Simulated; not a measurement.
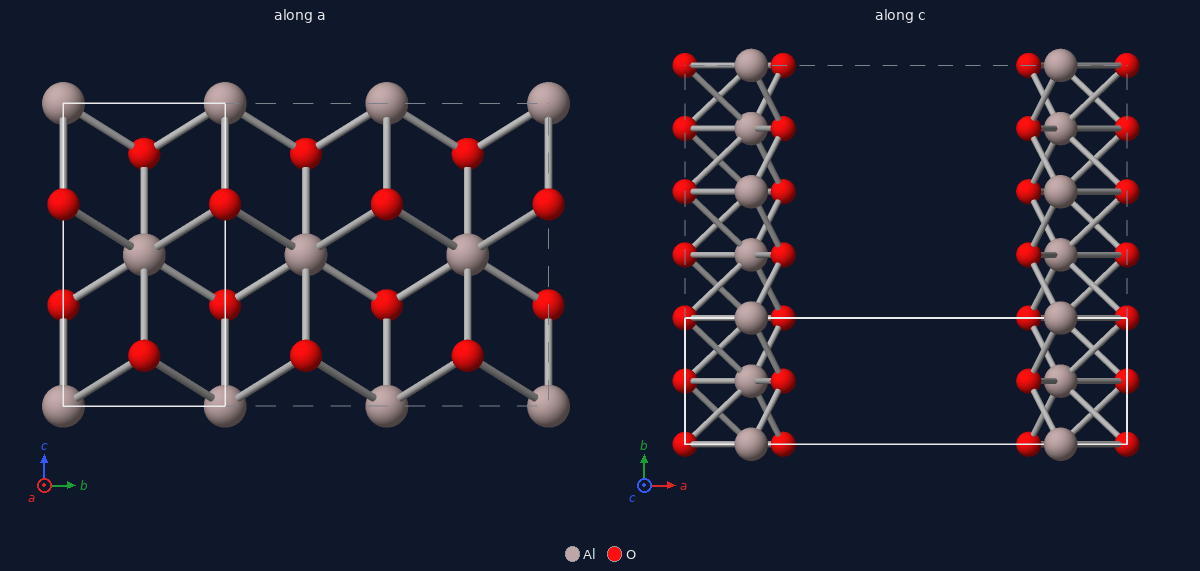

We look at a ball-and-stick model of the crystal along the a axis and along the c axis. A block of 1×3×1 cells is shown, with one conventional unit cell in solid outline.

Al2O3, space group Amm2 (No. 38), a = 9.34 Å, b = 2.67 Å, c = 5.00 Å, α = 90.00°, β = 90.00°, γ = 90.00°.

Results below were computed with an electronic-structure code, DFT LDA, scalar-relativistic, plane waves, PAW; the settings were wavefunction cutoff 420 eV, k-points about 0.22 Å⁻¹ apart, Gaussian smearing of 0.05 eV, no spin polarisation.

> Is it conducting or gapped at this level?

An insulator at this level, with a gap of 5.74 eV on the k-mesh (the true edges may lie between mesh points, so the gap can be somewhat smaller).

> What pressure does the calculation give for this cell?

The computed pressure is 7.8 GPa (compressed: it would expand). The stress isn't hydrostatic: its largest component is 24.7 GPa in size.

The structure was taken from a structure listed in the Materials Project. The cell was then strained or its atoms displaced on purpose. The program was used for an electronic-structure calculation on it.

At this level of theory the cell isn't at rest (compressed, at 8 GPa and force components up to 1.3 eV/Å), so its distances can differ from those at equilibrium, the more so the softer the solid.

The LDA single point behind this (5 atoms in its input) took 24 s of wall time on one thread of Intel Xeon at 2.5 GHz (Skylake/Cascade Lake), with a peak memory of 0.43 GiB. The command was `dft run input.yaml --threads 1 --pin off --max-ram 2560MiB --backend cpu --events-out ev --progress --plain --runs-dir out`. The host was shared with other jobs. The program was a development build.
